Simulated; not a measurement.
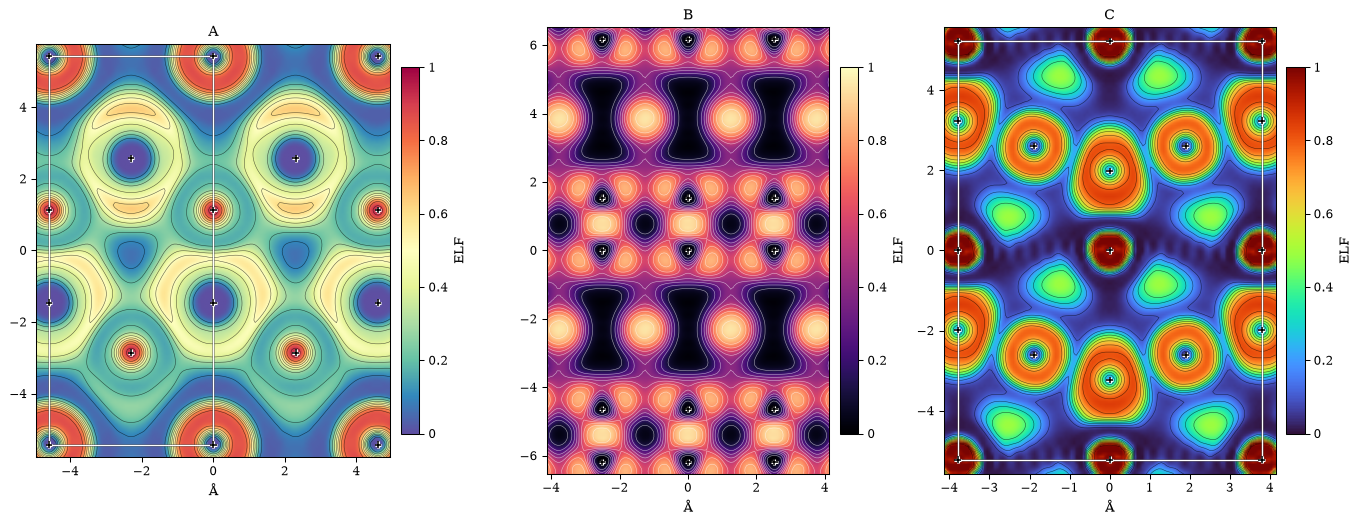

The ELF of 3 systems, each on a plane through atoms (crosses mark nuclei in the plane).

Method: DFT PBE, scalar-relativistic, plane waves, PAW.

System 1: C, the (100) plane of the calculation cell. Space group Fd-3m.

```
C
1.0
     1.78340   -1.78340    0.00000
     1.78340    0.00000   -1.78340
     7.13360    7.13360    7.13360
C
12
Direct
  0.66667 0.66667 0.41667
  0.00000 0.00000 0.25000
  0.33333 0.33333 0.58333
  0.66667 0.66667 0.91667
  0.00000 0.00000 0.75000
  0.33333 0.33333 0.08333
  0.66667 0.66667 0.54167
  0.00000 0.00000 0.37500
  0.33333 0.33333 0.70833
  0.66667 0.66667 0.04167
  0.00000 0.00000 0.87500
  0.33333 0.33333 0.20833
```

System 2: LiNbO$_{3}$, the (101) plane of the calculation cell. Space group R-3c; a structure from a database of computed crystals, not necessarily the ambient phase.

```
Li Nb O
1.0
    -5.22300   -3.01550    4.59828
     5.22300   -3.01550    4.59828
     0.00000    6.03100    4.59828
Li Nb O
8 8 24
Direct
  0.25000 0.25000 0.25000
  0.75000 0.75000 0.25000
  0.75000 0.25000 0.75000
  0.25000 0.75000 0.75000
  0.75000 0.75000 0.75000
  0.25000 0.25000 0.75000
  0.25000 0.75000 0.25000
  0.75000 0.25000 0.25000
  0.50000 0.50000 0.50000
  0.00000 0.00000 0.50000
  0.00000 0.50000 0.00000
  0.50000 0.00000 0.00000
  0.00000 0.50000 0.50000
  0.50000 0.00000 0.50000
  0.50000 0.50000 0.00000
  0.00000 0.00000 0.00000
  0.55981 0.44019 0.25000
  0.05981 0.94019 0.25000
  0.05981 0.44019 0.75000
  0.55981 0.94019 0.75000
  0.44019 0.25000 0.55981
  0.94019 0.75000 0.55981
  0.94019 0.25000 0.05981
  0.44019 0.75000 0.05981
  0.44019 0.55981 0.75000
  0.94019 0.05981 0.75000
  0.94019 0.55981 0.25000
  0.44019 0.05981 0.25000
  0.75000 0.44019 0.55981
  0.25000 0.94019 0.55981
  0.25000 0.44019 0.05981
  0.75000 0.94019 0.05981
  0.55981 0.75000 0.44019
  0.05981 0.25000 0.44019
  0.05981 0.75000 0.94019
  0.55981 0.25000 0.94019
  0.25000 0.55981 0.44019
  0.75000 0.05981 0.44019
  0.75000 0.55981 0.94019
  0.25000 0.05981 0.94019
```

System 3: SrCu$_{2}$Sb$_{2}$, the (100) plane of the conventional cell. Space group P4/nmm; a structure from a database of computed crystals, not necessarily the ambient phase; started from the database_129 prototype, which need not be the ambient phase; computed without spin polarisation.

```xyz
10
Lattice="4.5978 0.0000 0.0000 0.0000 4.5978 0.0000 0.0000 0.0000 10.8581" Properties=species:S:1:pos:R:3 pbc="T T T"
Sr    2.2989    0.0000    2.5704
Sr    0.0000    2.2989    8.2876
Cu    2.2989    0.0000    6.8776
Cu    0.0000    0.0000    0.0000
Cu    0.0000    2.2989    3.9805
Cu    2.2989    2.2989    0.0000
Sb    0.0000    2.2989    1.3990
Sb    2.2989    2.2989    5.4290
Sb    0.0000    0.0000    5.4290
Sb    2.2989    0.0000    9.4591
```

> Which map belongs to which system?

Panel A is system 3, SrCu$_{2}$Sb$_{2}$: the plane holds Sr, Cu and Sb. Cu–Sb (2.58 Å): the ELF reaches about 0.50 near the midpoint. Panel B is system 1, C: the plane holds C. C–C (1.54 Å): the ELF peaks at about 0.95 between the atoms: a shared electron pair. Panel C is system 2, LiNbO$_{3}$: the plane holds Li, Nb and O. Li–O (1.99 Å): the ELF peaks at about 0.85 in the valence shell of O, 0.6 Å from its nucleus, and falls to about 0 next to Li; a largely ionic contact.

Wall-clock times: PBE single point (2 runs, 12 to 40 atoms), 1.1 to 6.5 s each on 2 to 4 threads; PBE cell relaxation (10 atoms), 7.8 min on one thread. They ran on AMD EPYC 9R45 (Zen 5) or Arm Neoverse V1. Launch command of the longest: `dft run input.yaml --threads 1 --pin off --max-ram 2560MiB --backend cpu --events-out ev --progress --plain --runs-dir out`. Each time covers all that its run computed. The hosts were shared with other jobs. The program was a development build.
